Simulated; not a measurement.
TiSi15O32 (cell with a defect)

```
Ti Si O
1.0
   -10.05259    0.00000    0.00000
     0.00000  -10.05259    0.00000
     5.02630    5.02630    7.37174
Ti Si O
1 15 32
Cartesian
  2.5131 -2.5131 3.6859
  -2.5132 -2.5132 3.6811
  2.5132 2.5132 3.6907
  0.0205 -4.9785 0.0488
  -2.5131 2.5131 3.6859
  0.0477 -0.0205 7.3229
  4.9785 -5.0058 7.3229
  -5.0468 -0.0477 0.0488
  -4.9733 -2.5826 1.7877
  -0.0529 -2.4437 1.7877
  -5.0197 -7.5389 1.8378
  -2.5137 0.0066 5.5340
  -0.0066 -7.5399 1.8378
  2.5826 0.0529 5.5840
  -2.5126 -5.0329 5.5340
  2.4437 -5.0793 5.5840
  -4.4452 -3.7618 0.7993
  0.5178 -3.7345 0.9723
  -4.5797 -8.8235 0.9423
  -2.0769 -1.2552 4.6094
  0.4232 -8.7987 0.9010
  3.1831 -1.1727 4.6959
  -2.0497 -6.2875 4.6114
  2.9536 -6.2894 4.6283
  -3.7632 -2.0727 2.7435
  1.1727 -1.8432 2.6758
  -3.7650 -7.0760 2.7603
  -1.2291 0.4466 6.4295
  1.2552 -7.1032 2.7623
  3.7618 0.5811 6.5724
  -1.2539 -4.6031 6.4707
  3.7345 -4.5085 6.3995
  -6.1990 -3.1831 2.6758
  -1.2631 -2.9536 2.7435
  -6.2815 -7.9757 2.7623
  -3.7724 -0.4232 6.4707
  -1.2613 -8.0029 2.7603
  1.2918 -0.5178 6.3995
  -3.7972 -5.4729 6.4295
  1.2645 4.4452 6.5724
  -5.5441 -1.2918 0.9723
  -0.5811 -1.2645 0.7993
  -5.4495 -6.2802 0.9010
  -2.9766 1.2613 4.6114
  -0.4466 -6.2554 0.9423
  2.0727 1.2631 4.6283
  -2.9494 -3.7711 4.6094
  1.8432 -3.8536 4.6959
```

The program warned that a starting moment wasn't kept; spin-polarised, but the moments vanished.

The calculation used DFT PBE, scalar-relativistic, plane waves, PAW.

In a PAW calculation such maps are meaningful between the atoms, not at the nuclei.

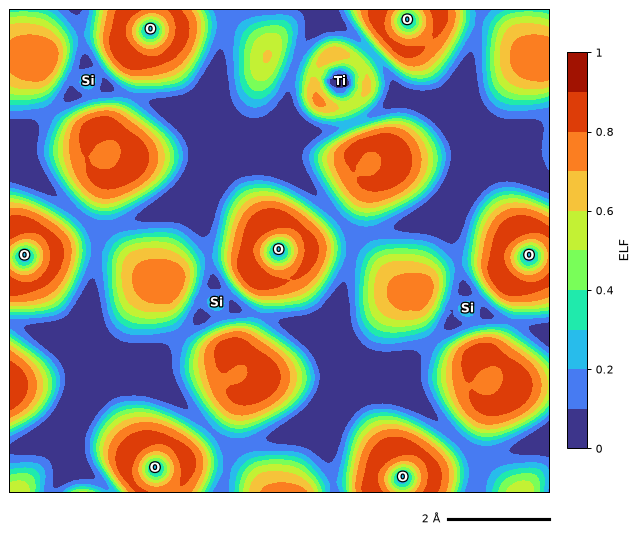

Figure 1. ELF on the (101̄) plane of the calculation cell.

**What do the fields say about this system?**

- Atoms in the plane: Ti, Si and O.
- Atoms just off the plane (Si, 0.9 Å away and O, 0.4 Å away) can leave unmarked features too.
- Si–O (1.62 Å): the ELF peaks at about 0.85 between the atoms (a polar covalent bond).
- Ti–O (1.81 Å): the ELF peaks at about 0.80 in the valence shell of O, 0.5 Å from its nucleus, and is about 0.25 at the midpoint; no shared electron pair shows on this line.
- The ELF also peaks beside O, away from the bonds: lone-pair regions.
- The features right at Ti lie inside the PAW spheres, where the map follows smoothed inner orbitals and isn't to be read closely.

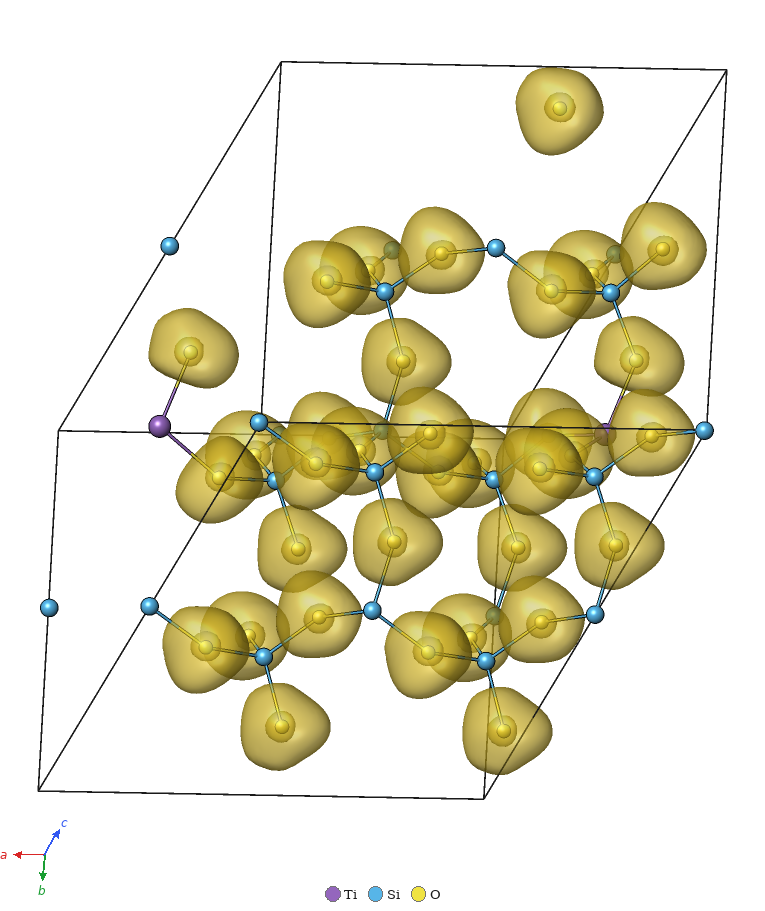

Figure 2. Isosurface of the electron localisation function at 0.65 (yellow), seen at an oblique angle. Only the valence region is drawn (cores and ρ < 0.01 e/Å³ removed). Sticks mark near contacts.

**Describe the localisation domains.**

The surface consists of 32 regions on O in which the atom's valence shell and bonds are merged, counted in one cell of 48 atoms. Regions shared between cells count once.

**Metal or insulator at this level of theory?**

It is gapped, with a Kohn–Sham gap of 4.7 eV on the k-point mesh (the band edges may lie off the mesh, which would make the gap smaller).

Run time: the PBE relaxation behind this (48 atoms in its input) took 72 s on 4 threads of Arm Neoverse V1, with a peak memory of 3 GiB. The command was `dft run input.yaml --threads 4 --pin off --max-ram 10240MiB --backend cpu --events-out ev --progress --plain --runs-dir out`. The host was shared with other jobs. The program was a development build.
